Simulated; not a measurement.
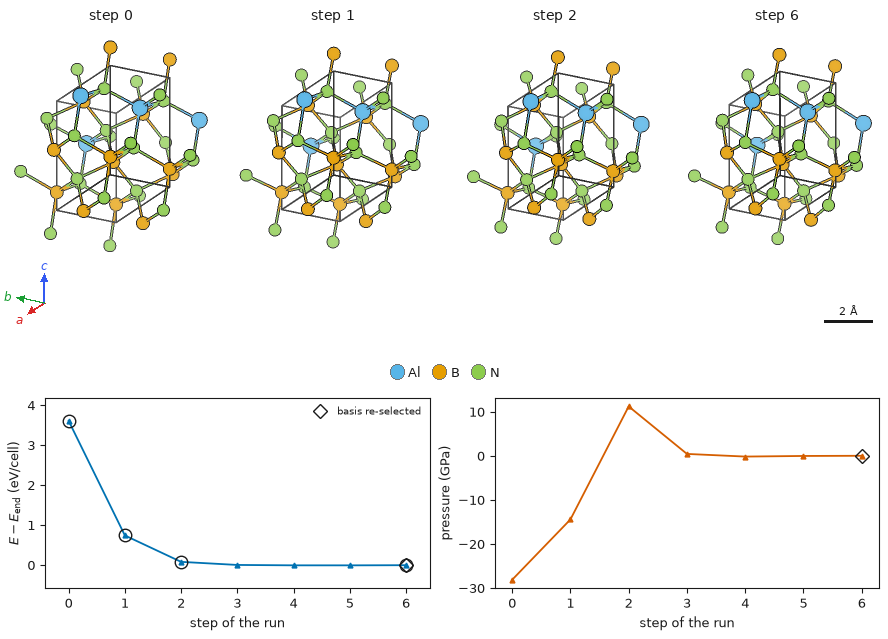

Frames of a relaxation of crystalline AlB₃N₄ (a generated structure, set up in Pm) (coarse preliminary run), marked on the history of the run. Style: ball-and-stick. Shown: the cell of the calculation, from a free direction.

Case: Ga → B on all its sites, cell and atoms relaxed.

Method: DFT r2SCAN, scalar-relativistic, plane waves, PAW.

The input:
```yaml
crystal:
  lattice:
    - [4.6503018906, 0.0, 1.55542e-05]
    - [0.0, 2.8626308546, 0.0]
    - [-0.00334311, 0.0, 4.9562315116]
  atoms:
    - { symbol: Al, position: [0.0005828853, 0.5, 0.6672982354] }
    - { symbol: B, position: [0.4991712869, 0.5, 0.3350606988] }
    - { symbol: B, position: [0.4992511917, 0.0, 0.8314570704] }
    - { symbol: B, position: [0.9998609984, 0.0, 0.1661913851] }
    - { symbol: "N", position: [0.119413044, 0.5, 0.3406010344] }
    - { symbol: "N", position: [0.1173310426, 0.0, 0.8259310373] }
    - { symbol: "N", position: [0.6202395499, 0.0, 0.1661937141] }
    - { symbol: "N", position: [0.6317500112, 0.5, 0.6672678245] }
basis:
  ecutwfc: 500
kpoints:
  mp_grid: { grid: [4, 8, 4] }
hamiltonian:
  xc: r2scan
scf:
  occupations: { method: gaussian, width: 0.1 }
output:
  forces: true
  stress: true
  eigenvalues: true
relax:
  adjacent_minimum: "off"
  f_tol: 0.05
  max_steps: 60
  cell: { stress_tol: 0.5 }
```

Run as
```bash
dft run input.yaml --threads 2 --pin off --max-ram 5120MiB --backend cpu --events-out ev --progress --plain --runs-dir out
```

> Describe the path.

The atom that moves furthest relative to the cell is N6 (0.24 Å along [1 0 2]). Largest moves by element: N 0.24 Å, B 0.07 Å. Al stays in place. The volume changes by −15.3 %, with a 4.650 → 4.403 Å (−5.3 %), b 2.863 → 2.685 Å (−6.2 %), c 4.956 → 4.729 Å (−4.6 %), β 90.0° → 89.6°. Some distances before and after: B4–N6 1.773 → 1.499 Å, B3–N6 1.776 → 1.521 Å, B2–N5 1.766 → 1.581 Å, B4–N5 1.762 → 1.608 Å. Among the angles between lasting bonds that change: Al1–N6–Al1 112.6° → 98.8°, N6–Al1–N6 112.6° → 98.8°, B3–N6–B4 107.1° → 117.9°. The space group stays Pm (No. 6). After 5 accepted moves (6 points after the start) the energy has fallen by 3.611 eV per cell of the calculation. Largest force component: 6.9 eV/Å at the start, 0.022 eV/Å at the end. Pressure: −28.09 GPa at the start and 0.05 GPa at the end. The SCF was repeated once at an unchanged geometry on a basis and grid sized afresh for the cell, which shifted the energy by 3.9 meV per cell of the calculation at most. From step 0 to 1: N atoms move most (0.13 Å), volume −10.1 %, energy −2.867 eV per cell of the calculation. From step 1 to 2: N6 moves most (0.11 Å), volume −8.6 %, energy −0.661 eV per cell of the calculation. From step 2 to 6: B atoms move most (0.02 Å), volume +3.2 %, energy −83.5 meV per cell of the calculation.

The r2SCAN cell relaxation behind this (8 atoms in its input) needed 3.1 min of wall time on 2 threads of Intel Xeon at 2.5 GHz (Skylake/Cascade Lake), with a peak memory of 0.52 GiB. The host was shared with other jobs. The program was a development build.
